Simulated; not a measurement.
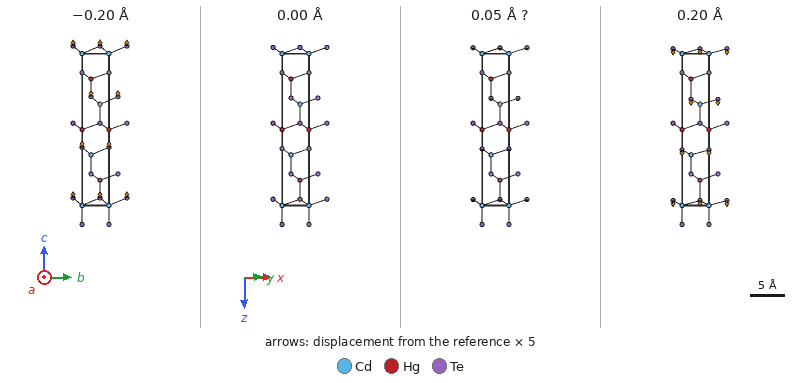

Energy scan for solid CdHgTe2 (R3m), in which a Te atom (one in each cell of 4 atoms) is moved along Cartesian [0 0 1], all else fixed. A ball-and-stick model of the conventional cell (3 times the calculation's cell), seen along the a axis. Orange arrows: displacements from the reference. Lengths and directions refer to the drawn axes.

The calculation used DFT PBEsol, scalar-relativistic, plane waves, PAW. Settings: plane-wave cutoff 420 eV; k-point mesh 12 × 12 × 12; occupations gaussian; smearing width 0.15 eV; no spin polarisation. Energies (free energies at the smearing named) are counted from the relaxed crystal.

```json
{"displacement (Å)": "−0.20", "energy change (meV/cell)": "145.9"}
{"displacement (Å)": "−0.10", "energy change (meV/cell)": "32.7"}
{"displacement (Å)": "0.00", "energy change (meV/cell)": "0.0"}
{"displacement (Å)": "0.05", "energy change (meV/cell)": "?"}
{"displacement (Å)": "0.15", "energy change (meV/cell)": "56.9"}
{"displacement (Å)": "0.20", "energy change (meV/cell)": "96.3"}
```

### Estimate the missing energy from the other rows, and compare with the calculation.

A straight line between the two neighbours gives 19.0 meV/cell. A cubic through the four nearest rows (−0.10, 0.00, 0.15, 0.20) gives, with Lagrange weights, (−0.1000)(32.7) + (0.7500)(0.0) + (0.6000)(56.9) + (−0.2500)(96.3) = 6.8 meV/cell. The calculation gives 7.0 meV/cell, so the cubic is 0.2 meV/cell too low and the straight line 12.0 meV/cell too high, as the curve bends upwards here.

The whole profile:

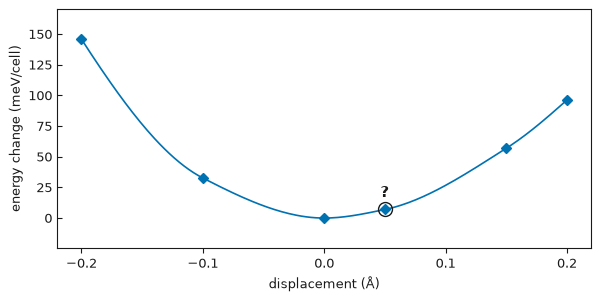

Run times: 6 of the runs behind this (PBEsol single point; inputs of 4 atoms) took 24 to 26 s of wall time each (median 25 s), on one thread of AMD EPYC 9R45 (Zen 5). Launch command: `dft run input.yaml --threads 1 --pin off --max-ram 2560MiB --backend cpu --events-out ev --progress --plain --runs-dir out`. The hosts were shared, and the program was a development build.
